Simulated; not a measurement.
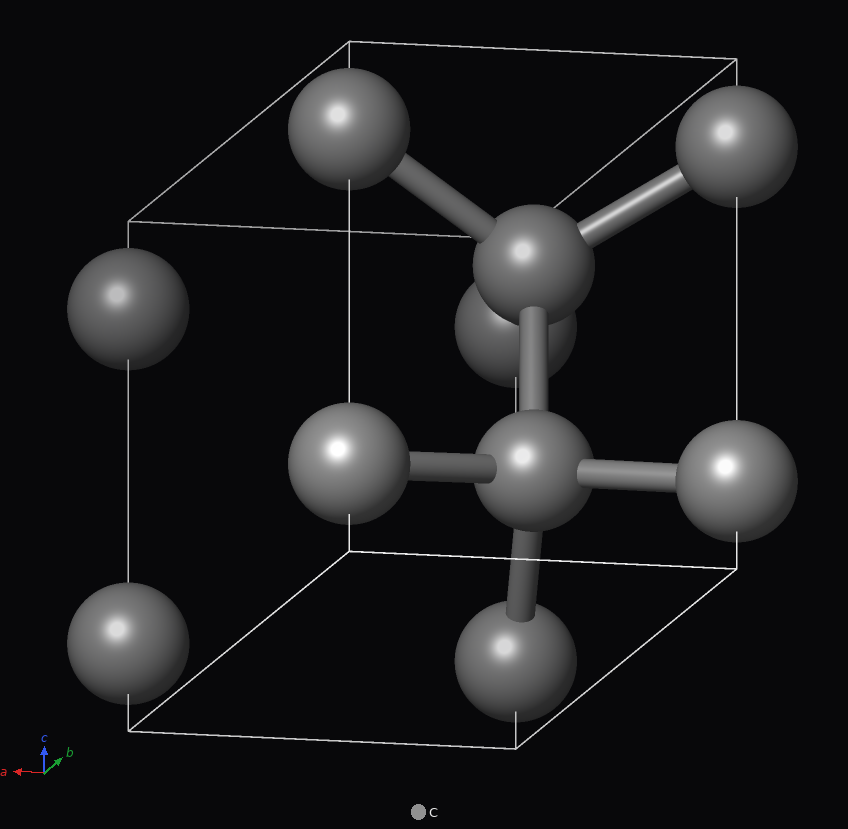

We look at a ball-and-stick model of the crystal from a general direction. The lines enclose the conventional unit cell; boundary atoms appear with their images. Cell: a = 2.654 Å, b = 2.654 Å, c = 4.211 Å, α = 90.00°, β = 90.00°, γ = 120.00°.

What can be read from this drawing?

The element is carbon. It is primitive hexagonal, space group P-6m2 (No. 187). The cell holds four atoms. C bonds to four C in a distorted tetrahedral arrangement at about 1.4 to 1.7 Å. The bonds build a three-dimensional framework.

It derives from an entry, possibly a prediction, of the Crystallography Open Database. The cell was then strained or its atoms displaced on purpose. An electronic-structure calculation with the program was run on it.

At this level of theory the cell isn't at rest (stretched, at -34 GPa and force components up to 3.8 eV/Å), so its distances can differ from those at equilibrium, the more so the softer the solid.

The PBE single point behind this (4 atoms in its input) took 3.4 s of wall time on one thread (processor not recorded). Launch command: `dft run input.yaml --threads 1 --pin off --max-ram 1331MiB --backend cpu --events-out ev --progress --plain --runs-dir out`. The program was a development build.
